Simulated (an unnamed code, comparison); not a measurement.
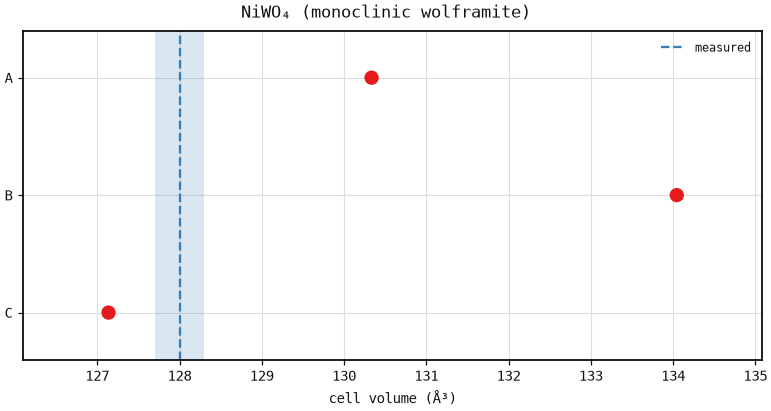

The picture above shows the volume of the conventional cell by several levels of theory beside the measured value for NiWO₄ (monoclinic wolframite), space group P2/c (No. 13). The labels are replaced by letters. In alphabetical order the cases are: PBE; PBE+U; r2SCAN. The band shows the stated uncertainty of the measurement.

Computed with the unnamed code: density functional and related methods for the ideal system with static nuclei, beside a published experiment.

The measurement: high-pressure synchrotron XRD, third-order Birch-Murnaghan fit; powder in methanol-ethanol-water medium.

Which letter stands for which level of theory?

Answer. A: PBE (130.3 Å³); B: PBE+U (134.0 Å³); C: r2SCAN (127.1 Å³).

Note: about the measurement: zero-pressure value from an equation-of-state fit, not a direct ambient measurement; about the measurement and the calculation: same conventional cell with two formula units; measured value is the zero-pressure volume from an equation-of-state fit.

Notes kept with the whole set of runs made for this paper; some concern runs or levels that aren't shown here:
- the PBE+U run may lie on a higher electronic state than the lowest, so its differences and fits are less sure
- the PBE run may lie on a higher electronic state than the lowest, so its differences and fits are less sure
- Runs in an order other than the parallel one start from the cell relaxed with parallel moments.
- Several PBE runs start on purpose from the saved state of the run before and warn of a different spin seed; their moments stay within 0.005 μB of the ground state's.
- Several PBE+U runs start on purpose from the saved state of the run before and warn of a different spin seed; their moments stay within 0.005 μB of the ground state's.
- Several r2SCAN runs start on purpose from the saved state of the run before and warn of a different spin seed; their moments stay within 0.005 μB of the ground state's.
- Under +U the open shells can settle in a state that is not the lowest; the run searched for lower states on a coarse mesh only.

Wall-clock times with 12 atoms in the input, where recorded: PBE+U cell relaxation, 41 s on 8 threads of Intel Xeon at 2.5 GHz (Skylake/Cascade Lake); PBE cell relaxation, 63 s on 4 threads of Arm Neoverse V1; r2SCAN cell relaxation, 90 s on 8 threads of Intel Xeon at 2.1 GHz (Emerald Rapids). Launch command of the longest: `dft run input.yaml --threads 8 --pin off --max-ram 22528MiB --backend cpu --events-out ev --progress --plain --runs-dir out`. Each time covers all that its run computed. The hosts were shared, so the times are rough. The unnamed code was a development build.
